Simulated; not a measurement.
**Geometry relaxation, with input and output: Ta₂C (part 2 of 2)**

Continued. System: Ta₂C (P-3m1, 3 atoms in the cell). Method: DFT r2SCAN, scalar-relativistic, plane waves, PAW, no spin polarisation; cutoff 500 eV, 18×18×8 k-mesh, Gaussian smearing of 0.1 eV. The structure derives from an entry of the Crystallography Open Database.

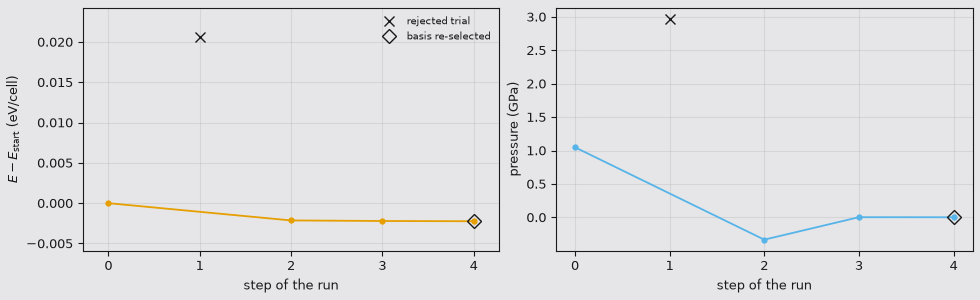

*Progress of the relaxation, step by step (the first geometry is step 0 here and step 1 in the log).*

The largest moves relative to the cell, 0.008 Å, are those of Ta1 and Ta2. C stays in place. The volume changes by +0.2 %, with a = b 3.106 → 3.110 Å (+0.1 %), c 4.946 → 4.942 Å (−0.1 %). Among the contacts that change: Ta1–Ta2 3.039 → 3.026 Å, Ta1–C3 2.184 → 2.190 Å, Ta1–Ta1 3.106 → 3.110 Å. The space group stays P-3m1 (No. 164). The energy falls by 2.2 meV per cell of the calculation in 3 geometry steps. Largest force component: 0.24 eV/Å at the start, 0.0019 eV/Å at the end. Pressure: 1.05 GPa at the start and 0.00 GPa at the end. The line search rejected the trial step at point 1 (counted from 0) and went back. A last SCF at the same geometry on a re-selected plane-wave basis shifts the energy by next to nothing (0.0 meV per cell of the calculation). (Atoms are counted from 1 in the order of the input.)

```
basis re-selected at this cell: Δ(F+E_penalty+E_count) = -3.162e-5 eV, ΔP = -0.001 GPa vs the last step (what re-selecting the basis moved, of the pressure what is left beyond the Pulay correction that the steps carried, after the strain that the cell walked since its last selection, with what the two solves' SCF thresholds leave and, on support functions, any second-order correction that the steps lacked; it is no measure of the basis error at this ecutwfc). This SCF's stress stands 3.54e-2 GPa from its target on what of the cell is left free (relax.cell.stress_tol is 5.00e-2 GPa) and its largest allowed force component is 1.93e-3 eV/Å (relax.f_tol is 5.00e-3 eV/Å): within both
SCF converged after 5 iterations
Free energy (F): -20142.402103 eV
Harris-Foulkes:  -20142.402103 eV  (|F-HF|=3.64e-12)
Internal energy: -20142.398592 eV  (E = F + TS)
E sigma→0 (E₀):  -20142.400348 eV
Entropy (-TS):   -0.003511 eV (-1.170 meV/atom)
Fermi energy:    18.502625 eV
--- Per-component energies (eV) ---
  E_band       = -220.242343
  E_kinetic    = 823.311366
  E_local      = -1185.539091  (includes V_loc(G=0)·N_el)
  E_nonlocal   = 54.687978
  E_hartree    = 410.077719
  E_xc         = -457.658789
  E_vxc        = -510.858537  (∫ρ·V_xc dr)
  E_paw        = -16946.575320  (= ΣΔE_a)
  E_vpaw       = -247.498928  (= ΣTr[D̂ρ^β])
  E_aug_tail   = 0.000162  (compensation charges beyond the density's cutoff)
  E_vtau       = 25.499248  (kinetic-family band-sum trace: ∫τ·v_τ [+ j·A + Jᵃ·Aᵃ] dr)
  E_ewald      = -2839.165283
  E_core_change = -1.537334  (= ΣΔE_core)
  E_smearing   = -0.003511  (= −TS)
  E_closure    = 0.000000  (closes the sum)
  Σ components = -20142.402103   (vs F -20142.402103, Δ=0.00e0)
--- Forces (eV/Å), atoms counted from 1 ---
  atom   1  Ta     0.00000000     0.00000000    -0.00193360
  atom   2  Ta    -0.00000000     0.00000000     0.00193360
  atom   3  C      0.00000000    -0.00000000     0.00000000
  max |Σ_I F_I| component: 1.85e-17 eV/Å
--- Stress (GPa, compression-positive) ---
        0.019866       0.000000       0.000000
        0.000000       0.019866      -0.000000
        0.000000      -0.000000      -0.035389
  P = ⅓ Tr σ = 0.0014 GPa (0.014 kbar)
--- Band table (eV; the first three rows and the last of 266) ---
  k-point 0: bands = ["-51.3302", "-51.2565", "-17.6695", "-16.9625", "-16.9625", "-16.8484", "-16.8484", "-16.7600", "4.6173", "11.3186", "14.6649", "14.6649", "14.9909", "18.5211", "19.0224", "19.0224", "19.6765", "19.6765", "20.9416"]
  k-point 1: bands = ["-51.3274", "-51.2593", "-17.6370", "-16.9583", "-16.9583", "-16.8526", "-16.8526", "-16.7969", "4.6823", "11.1825", "14.6219", "14.6219", "15.1250", "18.3130", "18.8996", "18.8996", "19.7994", "19.7994", "21.2115"]
  k-point 2: bands = ["-51.3195", "-51.2672", "-17.5440", "-16.9463", "-16.9463", "-16.9009", "-16.8646", "-16.8646", "4.8474", "10.8588", "14.5254", "14.5254", "15.4880", "17.8357", "18.6011", "18.6011", "20.2985", "20.2985", "21.7210"]
  k-point 265: bands = ["-51.2496", "-51.2496", "-17.4862", "-17.4862", "-17.3588", "-17.3285", "-16.9191", "-16.9191", "6.5632", "12.4513", "12.4513", "14.0225", "16.7401", "17.0930", "17.0930", "19.9344", "20.9746", "20.9746", "23.7341"]
--- Relaxed structure (4 steps of the walk, 3 accepted, 1 SCFs on fresh bases) ---
  F+E_penalty+E_count = -20142.40210339 eV   max|allowed force component| = 1.934e-3 eV/Å   (the final SCF, on the basis selected at the relaxed cell)
  cell:  # Å, volume = 41.4025 Å³
    - [3.1101644558528583, 0.0, 1.2498319315019166e-19]
    - [-1.5550822279264291, 2.6934814287159803, -6.249159657509363e-20]
    - [1.9904591912762574e-19, 1.1021939961520151e-33, 4.9422989471486485]
  atoms:
    - { symbol: Ta, position: [0.33333333333333326, 0.6666666666666665, 0.2535635792194982] }
    - { symbol: Ta, position: [0.6666666666666666, 0.33333333333333326, 0.7464364207805019] }
    - { symbol: C, position: [-4.93290265709343e-35, 1.4916984724654153e-35, -5.845070744975494e-20] }
```

### Trajectory as extended XYZ (Å, eV, eV/Å), 5 frames, from step=1 to step=5
```
3
Lattice="3.1059 0.0000 0.0000 -1.5530 2.6898 0.0000 0.0000 0.0000 4.9464" Properties=species:S:1:pos:R:3:forces:R:3 step=1 energy=-20142.39986 pressure_GPa=1.05
Ta    0.0000    1.7932    1.2465    0.0000   0.0000   0.2428
Ta    1.5530    0.8966    3.6999    0.0000   0.0000  -0.2428
C     0.0000    0.0000    0.0000    0.0000   0.0000   0.0000
3
Lattice="3.1083 0.0000 0.0000 -1.5541 2.6918 0.0000 0.0000 0.0000 4.8798" Properties=species:S:1:pos:R:3:forces:R:3 step=2 energy=-20142.37925 pressure_GPa=2.97 accepted=F
Ta    0.0000    1.7946    1.2597    0.0000   0.0000  -0.6061
Ta    1.5541    0.8973    3.6200    0.0000   0.0000   0.6061
C     0.0000    0.0000    0.0000    0.0000   0.0000   0.0000
3
Lattice="3.1114 0.0000 0.0000 -1.5557 2.6946 0.0000 0.0000 0.0000 4.9442" Properties=species:S:1:pos:R:3:forces:R:3 step=3 energy=-20142.40200 pressure_GPa=-0.33
Ta    0.0000    1.7964    1.2535    0.0000   0.0000  -0.0069
Ta    1.5557    0.8982    3.6907    0.0000   0.0000   0.0069
C     0.0000    0.0000    0.0000    0.0000   0.0000   0.0000
3
Lattice="3.1102 0.0000 0.0000 -1.5551 2.6935 0.0000 0.0000 0.0000 4.9423" Properties=species:S:1:pos:R:3:forces:R:3 step=4 energy=-20142.40207 pressure_GPa=0.00
Ta    0.0000    1.7957    1.2532    0.0000   0.0000  -0.0015
Ta    1.5551    0.8978    3.6891    0.0000   0.0000   0.0015
C     0.0000    0.0000    0.0000    0.0000   0.0000   0.0000
3
Lattice="3.1102 0.0000 0.0000 -1.5551 2.6935 0.0000 0.0000 0.0000 4.9423" Properties=species:S:1:pos:R:3:forces:R:3 step=5 energy=-20142.40210 pressure_GPa=0.00
Ta    0.0000    1.7957    1.2532    0.0000   0.0000  -0.0019
Ta    1.5551    0.8978    3.6891    0.0000   0.0000   0.0019
C     0.0000    0.0000    0.0000    0.0000   0.0000   0.0000
```

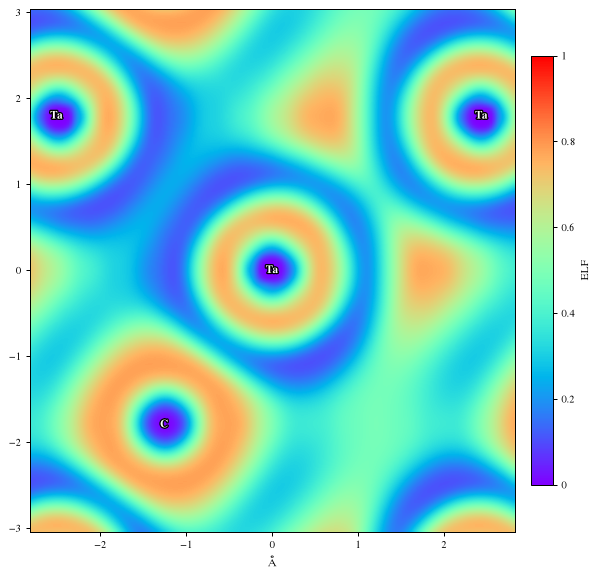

*Electron localisation function on the (110) plane of the conventional cell.*

The section cuts through Ta and C sites. Ta–C (2.19 Å): the ELF is about 0.25 at the midpoint; no shared pair; the contact is polar. Ta–Ta (3.03 Å): the ELF is about 0.40 at the midpoint (no localised pair between them). Ta–Ta (3.08 Å): the ELF is about 0.25 at the midpoint (no shared electron pair).The strong features right at Ta lie inside the PAW spheres (semicore, d or f shells) and say nothing about bonding. The plotted fields are those of the smooth pseudo-waves, so they aren't physical inside the PAW spheres.

The run was set up as follows.

### Input file
```yaml
crystal:
  lattice:
    - [3.1059007354, 0.0, 0.0]
    - [-1.5529503677, 2.6897889385, 0.0]
    - [0.0, 0.0, 4.9464]
  atoms:
    - { symbol: Ta, position: [0.3333333333, 0.6666666667, 0.25201] }
    - { symbol: Ta, position: [0.6666666667, 0.3333333333, 0.74799] }
    - { symbol: C, position: [0.0, 0.0, 0.0] }
basis:
  ecutwfc: 500
kpoints:
  mp_grid: { grid: [18, 18, 8] }
hamiltonian:
  xc: r2scan
scf:
  occupations: { method: gaussian, width: 0.1 }
output:
  forces: true
  stress: true
  eigenvalues: true
  write_density: true
  write_potential: true
  elf: true
  volumetric_format: npy
relax:
  adjacent_minimum: "off"
  f_tol: 0.005
  max_steps: 80
  cell: { stress_tol: 0.05 }
```

Launch command:
```bash
dft run input.yaml --threads 2 --pin off --max-ram 5120MiB --backend cpu --events-out ev --progress --plain --runs-dir out
```

### Summary

| quantity | value |
| --- | --- |
| outcome | converged |
| space group (tolerance 0.01 Å) | P-3m1 (164) |
| electrons treated | 30 |
| free energy | −20142.4021 eV |
| Fermi energy | 18.503 eV |
| gap on the k-point mesh | none (metallic) |
| pressure | 0.00 GPa |
| final volume | 41.40 Å³ |
| largest force (length of the vector) at the end | 0.002 eV/Å |
| final cell | a = 3.110 Å, b = 3.110 Å, c = 4.942 Å, α = 90.00°, β = 90.00°, γ = 120.00° |
| hardware | 2 threads of Intel Xeon (Granite Rapids), 176 GiB of memory available, shared host |
| wall time | 46 s (CPU time 88 s) |
| peak memory | 0.65 GiB |

### Remarks

Spin–orbit coupling is left out, which matters for Ta.
